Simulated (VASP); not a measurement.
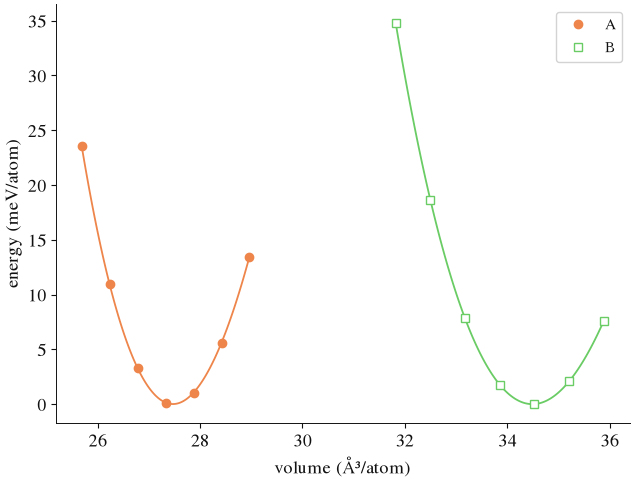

The figure compares two calculations of the energy against volume, each curve from its own zero. The first is for ScBi, space group Fm-3m (No. 225).

The cell holds 2 atoms.

Method: plane-wave DFT, no spin polarisation; energies at scaled volumes of the given cell, shape and fractions fixed, counted from the fit's minimum, third-order Birch-Murnaghan fit (VASP 6.6.1). Level: PBE.

k mesh 8×8×8; occupations Fermi–Dirac; smearing width 0.05 eV; potentials VASP PAW PBE potentials, recommended; wave cutoff 520 eV.

In the second, Sc is replaced by Te on all its sites, which gives BiTe in the same structure. The second calculation uses k mesh 7×7×7.

Question: Which of A and B is the second calculation, and what did the change do?

Answer: B. The equilibrium volume rises from 27.47 to 34.49 Å³/atom (+26 %) and the bulk modulus falls from 58.1 to 46.5 GPa (−20 %).

For both, limits of the calculation: spin-orbit coupling left out, heavy elements.

V0 and the bulk modulus come from third-order Birch–Murnaghan fits.

Wall time of the runs with 2 atoms in the input: PBE single point (2 runs), 14 to 24 s each; PBE equation of state (14 runs), 24 s to 3 min each. They ran on one MPI rank of Intel Xeon Platinum 8488C (Sapphire Rapids) or Intel Xeon Platinum 8559C (Emerald Rapids). Each time covers all that its run computed. The hosts were shared with other jobs.
